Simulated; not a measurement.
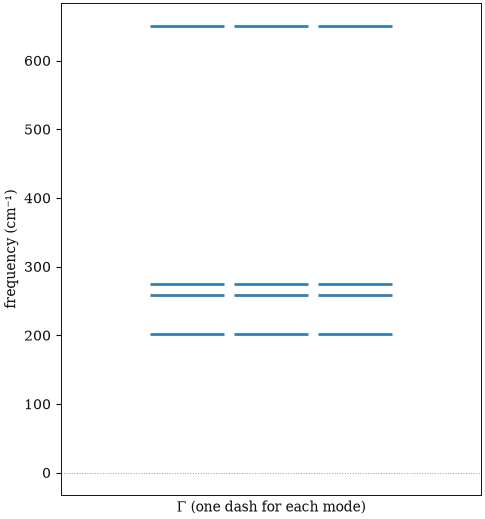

Plotted: zone-centre optical phonon frequencies (the three acoustic modes are left out).

Calculation: harmonic phonon frequencies at the zone centre with atoms at rest in the given cell, without the long-range term of polar modes, the three translations left out, imaginary frequencies are negative; plane waves with PAW datasets, Γ-centred k mesh. Level: PBE, no spin polarisation.

### For which of these solids was it computed?
A. Ti₃AlN, Pm-3m (No. 221), 13.8 Å³/atom
B. YOF, R-3m (No. 166), 13.4 Å³/atom
C. BN, Fmm2 (No. 42), 11.8 Å³/atom

A, Ti₃AlN: modes from 201.4 to 650.7 cm⁻¹. The others give: YOF, modes from 130.2 to 470.4 cm⁻¹; BN, modes from 776.4 to 1342.3 cm⁻¹.

For BN, limits of the calculation: symmetry narrowed by fft grid; weakly bound, no dispersion correction.

For Ti₃AlN, limits of the calculation: metal sensitive to the k mesh.

Run times: 3 timed runs behind this (PBE phonon) took 53 to 65 s of wall time each, on 1 to 2 threads of AMD EPYC 9R45 (Zen 5) or Intel Xeon 6975P-C (Granite Rapids). The hosts were shared with other jobs. The program was a development build.
